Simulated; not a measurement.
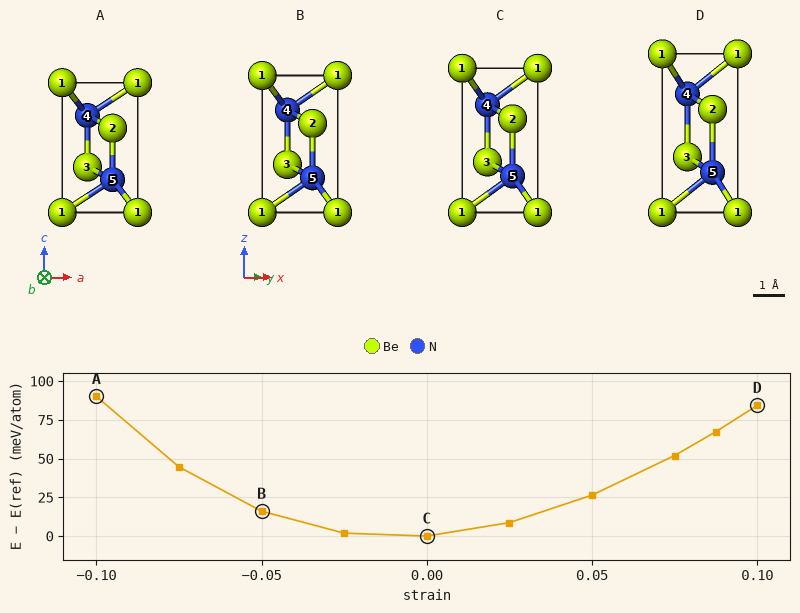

Crystalline Be3N2 (P-3m1): the cell is strained along z alone, with the atoms kept at their fractional coordinates. x, y and z are the Cartesian axes of the input. The lettered frames are marked on the plot. Style: ball-and-stick. Shown: the cell of the calculation, along the b axis.

Computed with DFT PBEsol, scalar-relativistic, plane waves, PAW. Settings: plane-wave cutoff 420 eV; k-point mesh 9 × 9 × 6; occupations gaussian; smearing width 0.05 eV; no spin polarisation. Energies (free energies at the smearing named) are counted from the cell as listed in its source, which wasn't relaxed.

Question: Describe the profile.

Answer: The lowest computed point lies at the strain 0.00 (0.0 meV/atom). The unrelaxed reference is under a pressure of −3.5 GPa, which tilts the curve. The distortion keeps the space group P-3m1. At the strain −0.10 the cell of the drawing goes c 4.667 → 4.200 Å.

The computed points:

| strain | E − E(ref) (meV/atom) |
| --- | --- |
| −0.1000 | 90.1 |
| −0.0750 | 44.6 |
| −0.0500 | 16.0 |
| −0.0250 | 1.9 |
| 0.0000 | 0.0 |
| 0.0250 | 8.7 |
| 0.0500 | 26.4 |
| 0.0750 | 52.0 |
| 0.0875 | 67.3 |
| 0.1000 | 84.3 |

Timing: 10 of the runs behind this (PBEsol single point; inputs of 5 atoms) took 0.78 to 1 s of wall time each (median 0.88 s), on one thread (processor not recorded). The program was a development build.
